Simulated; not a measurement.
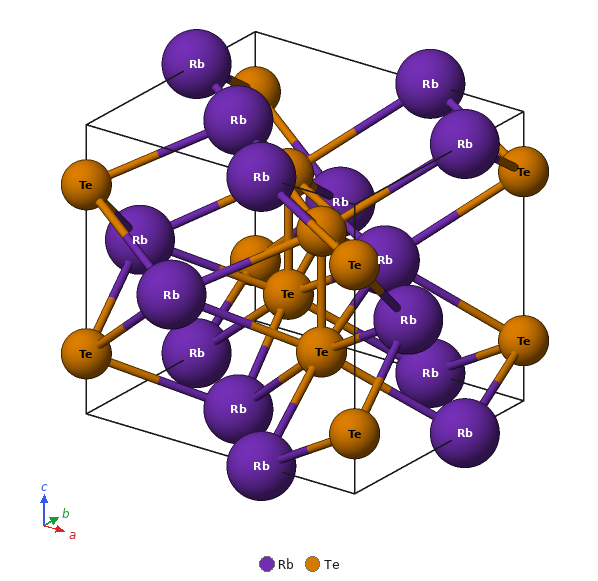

Ball-and-stick model, viewed slightly off an axis. The frame is the conventional unit cell; atoms at its boundary are shown with their periodic copies.

Cell parameters: a = 9.99 Å, b = 9.99 Å, c = 6.73 Å, α = 90.00°, β = 90.00°, γ = 120.00°.

> What ratio of elements does the structure have?

RbTe. The cell holds 6 Rb, 6 Te, counting shared atoms by their share.

> What space-group symmetry does the structure have?

P-62m (No. 189), with Rb on 3f, Rb on 3g, Te on 2e and Te on 4h.

> Give the coordination environment of Rb.

Each Rb has six Te at about 3.7 to 3.8 Å.

> What is Te bonded to?

Each Te has six Rb and one Te (about 3.7 to 3.8 Å to Rb, 2.8 Å to Te).

> Is the bonded network molecular, chain-like, layered or three-dimensional?

With all bonds counted the structure is a three-dimensional framework. Leaving out the bonds to Rb, what remains is separate Te2 groups.

Its origin is a structure listed in the Materials Project. Earlier steps of the study may have refined or changed the cell and positions. A calculation with the program used it as input.

Cost: the PBE single point behind this (12 atoms in its input) took 38 s of wall time on one thread of Arm Neoverse V2, with a peak memory of 0.8 GiB. Command: `dft run input.yaml --threads 1 --pin off --max-ram 2560MiB --backend cpu --events-out ev --progress --plain --runs-dir out`. The host was shared, so the time is rough. The program was a development build.
